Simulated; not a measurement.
# Hf7CO16 (cell with a defect): what the fields show

```
C Hf O
1.0
    -4.26780    0.00000   -5.27153
     5.16092    5.21212   -0.00536
     5.16092   -5.21212   -0.00536
C Hf O
1 7 16
Direct
  0.35650 0.88741 0.50795
  0.28947 0.52093 0.05525
  0.21742 0.43283 0.48985
  0.19195 0.95302 0.95821
  0.70447 0.49088 0.94673
  0.73351 0.99755 0.44086
  0.78813 0.06455 0.02494
  0.78235 0.56026 0.51714
  0.00361 0.11628 0.34882
  0.02647 0.61789 0.86147
  0.50337 0.15719 0.93188
  0.47409 0.64025 0.39114
  0.98851 0.40869 0.13903
  0.95876 0.89001 0.64280
  0.53349 0.39073 0.61426
  0.51262 0.86982 0.11658
  0.58945 0.98330 0.66845
  0.64988 0.53105 0.20073
  0.84693 0.81448 0.98256
  0.85600 0.31533 0.49251
  0.34748 0.48719 0.80585
  0.33534 0.94772 0.33986
  0.18122 0.72670 0.51823
  0.12899 0.19594 0.00489
```

All numbers below come from DFT PBE, scalar-relativistic, plane waves, PAW.

Core electrons are frozen (PAW), and the valence fields are smoothed inside the atomic spheres.

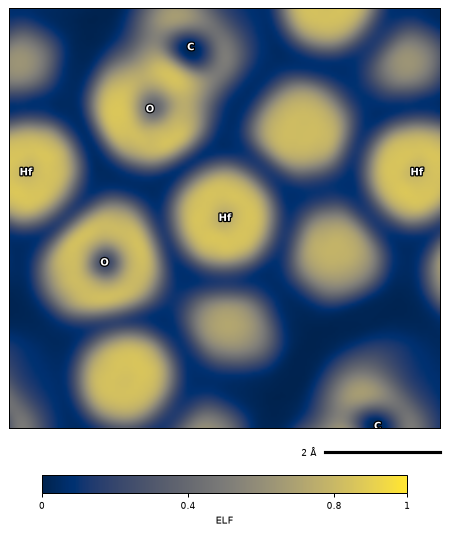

Figure 1. ELF on the (001) plane of the calculation cell.

What does the map show?

Answer. The section cuts through C, Hf and O sites.
Atoms just off the plane (Hf, 0.3 Å away and O, 0.6 Å away) can leave unmarked features too.
C–O (1.28 Å): the ELF peaks at about 0.85 between the atoms (inside overlapping PAW spheres, so only a guide): a shared but strongly polarised pair.
Hf–O (2.09 Å): the ELF peaks at about 0.85 in the valence shell of O, 0.6 Å from its nucleus, and drops to about 0.20 between the two atoms (no shared electron pair shows on this line).
Hf–O (2.22 Å): the ELF peaks at about 0.85 in the valence shell of O, 0.6 Å from its nucleus, and drops to about 0.15 between the two atoms; no localised pair shows between them.
Hf–O (2.29 Å): the ELF peaks at about 0.85 in the valence shell of O, 0.7 Å from its nucleus, and drops to about 0.10 between the two atoms; no localised pair shows between them.
The features right at Hf lie inside the PAW spheres, where the map follows smoothed inner orbitals and isn't to be read closely.

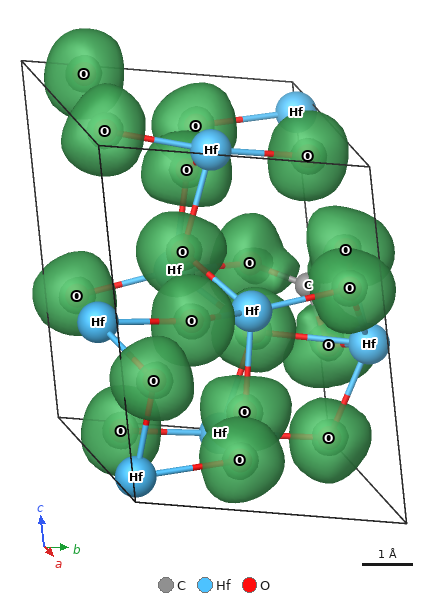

Figure 2. Isosurface of the ELF at 0.7 (green), seen slightly off an axis. Core shells and regions of very low density are left out. Sticks mark near contacts.

Where are the electrons localised?

Answer. The surface consists of three regions on O in which the atom's valence shell and bonds are merged and 13 regions wrapped around O (the valence shell of each), counted in one cell of 24 atoms. Any copies at cell faces, edges or corners count once.


 Hf–O (2.03 Å): the ELF peaks at about 0.80 in the valence shell of O, 0.6 Å from its nucleus, and drops to about 0.20 between the two atoms: no shared electron pair shows on this line.

Metal or insulator at this level of theory?

Answer. It is gapped, with a Kohn–Sham gap of 4.2 eV on the k-point mesh, an upper bound to the gap of this method.

Run time: the PBE relaxation behind this (24 atoms in its input) took 38 s on 8 threads of Intel Xeon 6975P-C (Granite Rapids), with a peak memory of 1.3 GiB. The command was `dft run input.yaml --threads 8 --pin off --max-ram 16384MiB --backend cpu --events-out ev --progress --plain --runs-dir out`. The host was shared, and the program was a development build.
